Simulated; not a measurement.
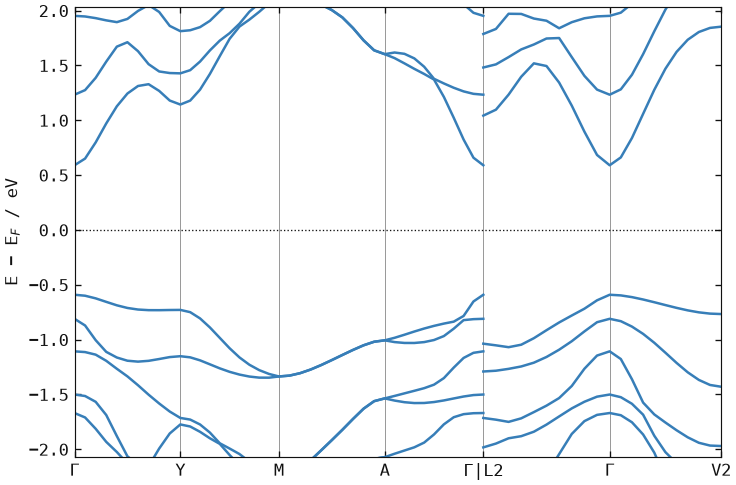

Band structure. Energies are counted from the Fermi level.

Q: Which of these calculations gave it?
A. Ba₂CaMoO₆, space group Fm-3m (No. 225), 10 atoms in the cell; LC-wPBE
B. VBiO₄, space group I4_1/amd (No. 141), 12 atoms in the cell; HSE06, no spin polarisation
C. BaZrO₃, space group I4/mcm (No. 140), 10 atoms in the cell; PBE
D. Ga₂Se₃, space group Cc (No. 9), 10 atoms in the cell; PBE

A: D. A semiconductor. The gap along this path is 1.18 eV and direct: both edges lie at Γ. The top valence level at Γ is a single band, not degenerate (spin aside). The direct gaps are 1.87 eV at Y, 2.62 eV at V2 and 1.18 eV at Γ.

Computed with an electronic-structure code: DFT, PBE, plane waves, PAW, no spin polarisation, 4×4×4 k mesh, 420 eV cutoff, Fermi-Dirac smearing of 0.02 eV.

The atoms aren't at rest in this cell (largest force 0.3 eV/Å), so the relaxed material can differ.

Time and hardware: 4 timed runs behind this (inputs of 10 to 12 atoms) needed 11 s to 2.8 min of wall time each, on 2 threads of AMD EPYC 7R13 (Zen 3), plus one NVIDIA H100 GPU for 2 of the runs. The hosts were shared with other jobs. The program was a development build.
